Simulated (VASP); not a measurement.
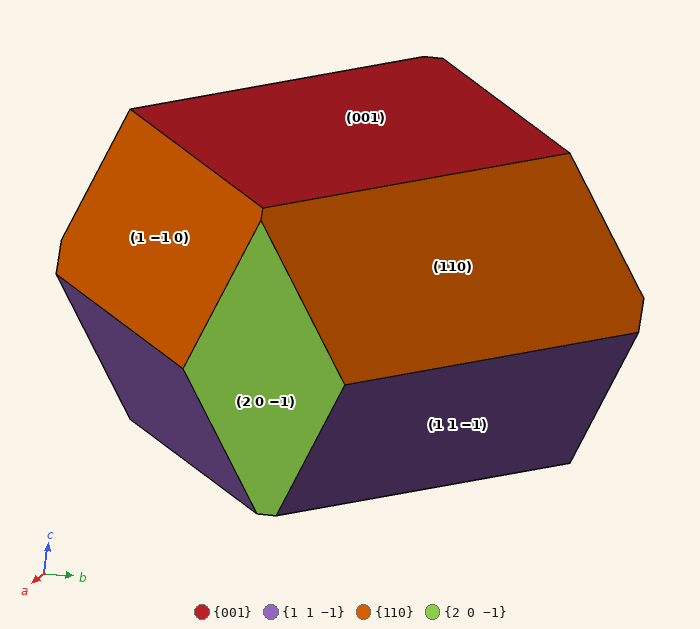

Nb2O5, space group C2 (No. 5), a = 6.182 Å, b = 5.253 Å, c = 5.845 Å, α = 90.00°, β = 118.62°, γ = 90.00°. BFDH (Bravais–Friedel–Donnay–Harker) growth shape, computed from the cell and space group alone: each face lies at a distance from the centre proportional to 1/d(hkl), with d taken for the first order that the space group does not extinguish. It ignores bonding, solvent and kinetics. Source: a cell listed in the Materials Project, as set up for an electronic-structure calculation. Forms under 0.4 % of the area are left out. Forms are taken in the Laue class: a face and its opposite count as one form.

> How many faces does the whole crystal have, by form?

12 faces: 4 of {110}, 2 of {001}, 4 of {1 1 -1} and 2 of {2 0 -1}.

> List the forms with their spacings and shares.

```json
{"form": "{110}", "faces": "4", "d (Å)": "3.774", "share of area (%)": "34.2"}
{"form": "{001}", "faces": "2", "d (Å)": "5.131", "share of area (%)": "31.5"}
{"form": "{1 1 -1}", "faces": "4", "d (Å)": "3.682", "share of area (%)": "27.3"}
{"form": "{2 0 -1}", "faces": "2", "d (Å)": "3.086", "share of area (%)": "7.0"}
```

Run time: the PBE single point behind this (7 atoms in its input) took 3.4 min (wall time) on one MPI rank of Intel Xeon Platinum 8559C (Emerald Rapids). The command was `mpirun -np 1 vasp_std > vasp.out`. The host was shared, so the time is rough.
